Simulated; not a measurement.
The input:

```yaml
crystal:
  lattice:
    - [0.0, 2.57415, 2.57415]
    - [2.57415, 0.0, 2.57415]
    - [2.57415, 2.57415, 0.0]
  atoms:
    - { symbol: Sn, position: [0.0, 0.0, 0.0] }
    - { symbol: O, position: [0.75, 0.75, 0.75] }
    - { symbol: O, position: [0.25, 0.25, 0.25] }
hamiltonian:
  xc: pbesol
  pseudopotentials: { kind: paw }
kpoints:
  mp_grid: { grid: [9, 9, 9] }
  band_path:
    path:
      - [[0.0, 0.0, 0.0], [0.5, 0.0, 0.5], [0.5, 0.25, 0.75], [0.375, 0.375, 0.75], [0.0, 0.0, 0.0], [0.5, 0.5, 0.5], [0.625, 0.25, 0.625], [0.5, 0.25, 0.75], [0.5, 0.5, 0.5], [0.375, 0.375, 0.75]]
      - [[0.625, 0.25, 0.625], [0.5, 0.0, 0.5]]
    npoints: 14
scf:
  occupations: { method: fermi_dirac, width: 0.05 }
  n_extra_bands: 7
output:
  forces: true
  stress: true
  eigenvalues: true
  fatbands: false
```

System: fluorite-type SnO₂, space group Fm-3m (No. 225), 3 atoms in the primitive cell.

PBEsol, built-in PAW, no spin polarisation, no spin-orbit coupling, 9×9×9 k mesh, 420 eV cutoff, Fermi-Dirac smearing of 0.05 eV.

What does the calculation give for the electronic structure? The path is Γ–X–W–K–Γ–L–U–W–L–K|U–X.

A metal: 1 band crosses the Fermi level along this path. The first band beyond the electron count dips to 0.39 eV below the Fermi level at Γ, under the top of the band before it at W: an overlap of 0.25 eV. The holes that balance these electrons are too few to show here, so the Fermi level is uncertain on this mesh. Bands cross the Fermi level on Γ–X, K–Γ and Γ–L, and not on X–W, W–K, L–U, U–W, W–L, L–K and U–X.

The bands overlap only a little at an even electron count, and semilocal functionals can close small gaps, so the real material need not be a metal. The PAW data sets were made with another functional. The cell is at −7 GPa in this functional. The usual form of SnO2 is rutile.

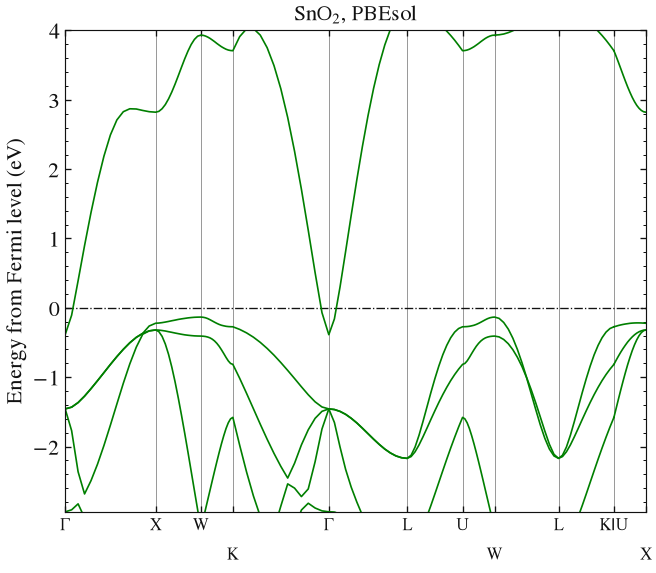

Band structure. Energies are counted from the Fermi level.

Cost: the PBEsol band structure behind this (3 atoms in its input) took 1.5 s (wall time) on 2 threads of Arm Neoverse V2, with a peak memory of 0.29 GiB. Launch command: `dft run input.yaml --threads 2 --pin off --max-ram 5632MiB --backend cpu --events-out ev --progress --plain --runs-dir out`. The host was shared, and the program was a development build.
